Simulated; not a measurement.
Band edges of Lu2CCl2 (space group R-3m, No. 166).

The calculation's input:

```yaml
crystal:
  lattice:
    - [1.79341106, 1.03542636, 9.15259907]
    - [-1.79341106, 1.03542636, 9.15259907]
    - [0.0, -2.07085272, 9.15259907]
  atoms:
    - { symbol: Lu, position: [0.11974589, 0.11974589, 0.11974589] }
    - { symbol: Lu, position: [0.88025411, 0.88025411, 0.88025411] }
    - { symbol: C, position: [0.5, 0.5, 0.5] }
    - { symbol: Cl, position: [0.72379356, 0.72379356, 0.72379356] }
    - { symbol: Cl, position: [0.27620644, 0.27620644, 0.27620644] }
basis:
  ecutwfc: 420
kpoints:
  mp_grid: { grid: [12, 12, 12] }
hamiltonian:
  xc: lda
  pseudopotentials: { kind: paw }
scf:
  occupations: { method: gaussian, width: 0.05 }
output:
  forces: true
  eigenvalues: true
  eigenstates:
    nscf_kmesh: { grid: [18, 18, 18] }
    top_band: c6
    de_dk: true
    localisation: true
  stress: true
checkpoint:
  write: ck
  compress: false
  write_wavefunctions: false
  write_every: 100000
```

Launched as:

```sh
dft run input.yaml --threads 2 --pin off --max-ram 5120MiB --backend cpu --events-out ev --progress --plain --runs-dir out
```

Method: DFT LDA, scalar-relativistic, plane waves, PAW; levels and slopes on a dense k mesh at the converged density. No spin polarisation. The levels come from a k mesh of 18×18×18 points. Cell and positions as given, without relaxation (residual pressure −5 GPa, largest force 0.3 eV/Å). The cell comes from a database of computed structures, not from a measurement.

Masses come from a second pass at points close to the extrema; at the energies drawn a band may no longer be parabolic.

The gap is indirect, 0.81 eV at this level of theory, which underestimates gaps and can reorder valleys that lie close.

Valence band: one maximum at Γ, two bands meeting there, with masses of 0.35 and 2.23 mₑ along x, 0.35 and 2.23 mₑ along y and 8.80 mₑ along z; three equivalent maxima at L, 0.13 eV below the edge, nearly flat in one direction, with masses 0.20 and 7.08 mₑ across. Band 34 forms the valence edge; band 33 meets it there. The surfaces also take in T and F, where this band lies 0.02 and 0.14 eV below its edge, so they needn't be separate pockets.
Conduction band: three equivalent minima at L, principal masses 0.17, 0.94 and 8.00 mₑ. Band 35 forms the conduction edge. The surfaces also take in F, where this band lies 0.02 eV above its edge, so they needn't be separate pockets.

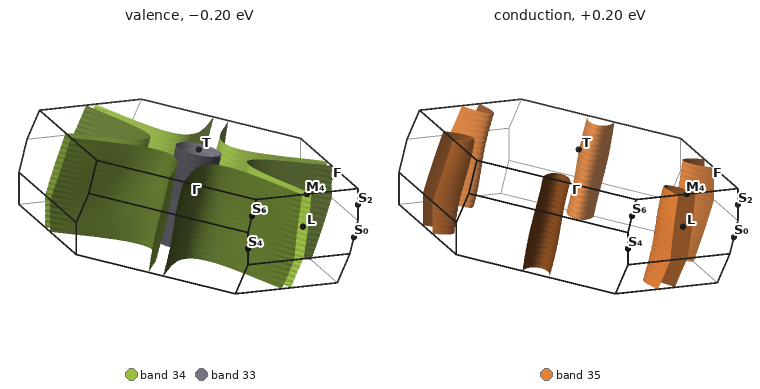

Constant-energy surfaces near the two band edges, measured from each edge.

Where one band's surface lies inside another's, the outer one hides all or part of it.

Spin-orbit coupling, left out here, can change the gap, its kind, the place of the band edges and the masses, since the compound holds Lu. The mesh is coarse (steps of 0.11 Å⁻¹).

The run behind this (5 atoms in its input) needed 2.8 min (wall time) on 2 threads of Arm Neoverse N1, with a peak memory of 1.2 GiB. The host was shared, and the program was a development build.
